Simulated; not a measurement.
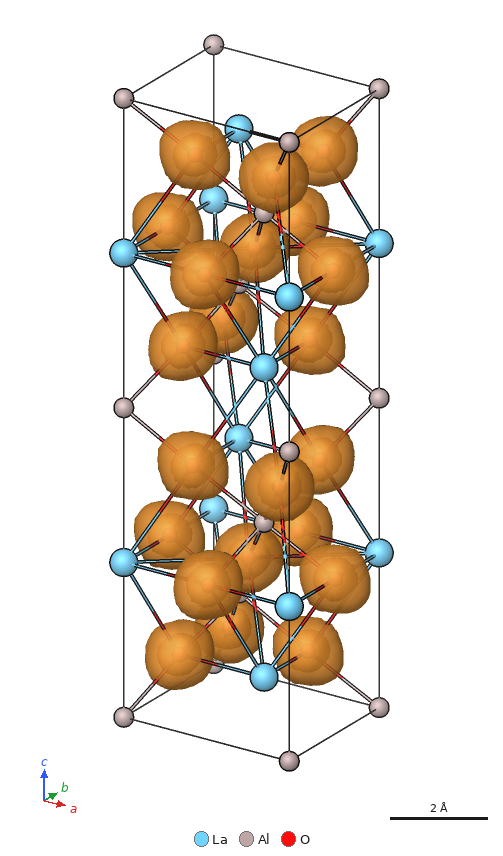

*LaAlO3. Isosurface of the electron localisation function at 0.8 (orange), seen slightly off an axis. Core shells and regions of very low density are left out. Sticks mark near contacts.*

Space group R-3c; computed pressure about −9 GPa in this cell.

Level of theory: the program Kohn-Sham DFT of a periodic cell, PBEsol with D3(BJ), built-in PAW accurate.

Core electrons are frozen (PAW), and the valence fields are smoothed inside the atomic spheres.

```yaml
crystal:
  lattice:
    - [5.38641, 0.00000, 0.00000]
    - [-2.69321, 4.66477, 0.00000]
    - [0.00000, 0.00000, 13.19070]
  atoms:
    - { symbol: La, position: [0.66667, 0.33333, 0.08333] }
    - { symbol: La, position: [0.33333, 0.66667, 0.41667] }
    - { symbol: La, position: [0.00000, 0.00000, 0.75000] }
    - { symbol: La, position: [0.00000, 0.00000, 0.25000] }
    - { symbol: La, position: [0.66667, 0.33333, 0.58333] }
    - { symbol: La, position: [0.33333, 0.66667, 0.91667] }
    - { symbol: Al, position: [0.33333, 0.66667, 0.16667] }
    - { symbol: Al, position: [0.00000, 0.00000, 0.50000] }
    - { symbol: Al, position: [0.66667, 0.33333, 0.83333] }
    - { symbol: Al, position: [0.00000, 0.00000, 0.00000] }
    - { symbol: Al, position: [0.66667, 0.33333, 0.33333] }
    - { symbol: Al, position: [0.33333, 0.66667, 0.66667] }
    - { symbol: O, position: [0.17827, 0.84493, 0.08333] }
    - { symbol: O, position: [0.84493, 0.17827, 0.41667] }
    - { symbol: O, position: [0.51160, 0.51160, 0.75000] }
    - { symbol: O, position: [0.66667, 0.82173, 0.08333] }
    - { symbol: O, position: [0.33333, 0.15507, 0.41667] }
    - { symbol: O, position: [0.00000, 0.48840, 0.75000] }
    - { symbol: O, position: [0.15507, 0.33333, 0.08333] }
    - { symbol: O, position: [0.82173, 0.66667, 0.41667] }
    - { symbol: O, position: [0.48840, 0.00000, 0.75000] }
    - { symbol: O, position: [0.48840, 0.48840, 0.25000] }
    - { symbol: O, position: [0.15507, 0.82173, 0.58333] }
    - { symbol: O, position: [0.82173, 0.15507, 0.91667] }
    - { symbol: O, position: [0.00000, 0.51160, 0.25000] }
    - { symbol: O, position: [0.66667, 0.84493, 0.58333] }
    - { symbol: O, position: [0.33333, 0.17827, 0.91667] }
    - { symbol: O, position: [0.51160, 0.00000, 0.25000] }
    - { symbol: O, position: [0.17827, 0.33333, 0.58333] }
    - { symbol: O, position: [0.84493, 0.66667, 0.91667] }
```

Q: What do the ELF domains correspond to?

A: At this value the surface marks out 18 regions wrapped around O (the valence shell of each), counted in one cell of 30 atoms. Regions shared between cells count once. Along the contacts the grid gives the following. Al–O (1.91 Å): the ELF peaks at about 0.85 in the valence shell of O, 0.6 Å from its nucleus, and is about 0.55 at the midpoint. La–O (2.63 Å): the ELF is about 0.15 at the midpoint; a largely ionic contact.

Q: Does the calculation give a band gap?

A: It is gapped, with a Kohn–Sham gap of 3.5 eV on the k-point mesh, an upper bound to the gap of this method.

Run time: the PBEsol+D3(BJ) single point behind this (10 atoms in its input) took 20 s (wall time) on 4 threads of Arm Neoverse V1, with a peak memory of 1.3 GiB. Command: `dft run input.yaml --threads 4 --pin off --max-ram 10240MiB --backend cpu --events-out ev --progress --plain --runs-dir out`. The host was shared with other jobs. The program was a development build.
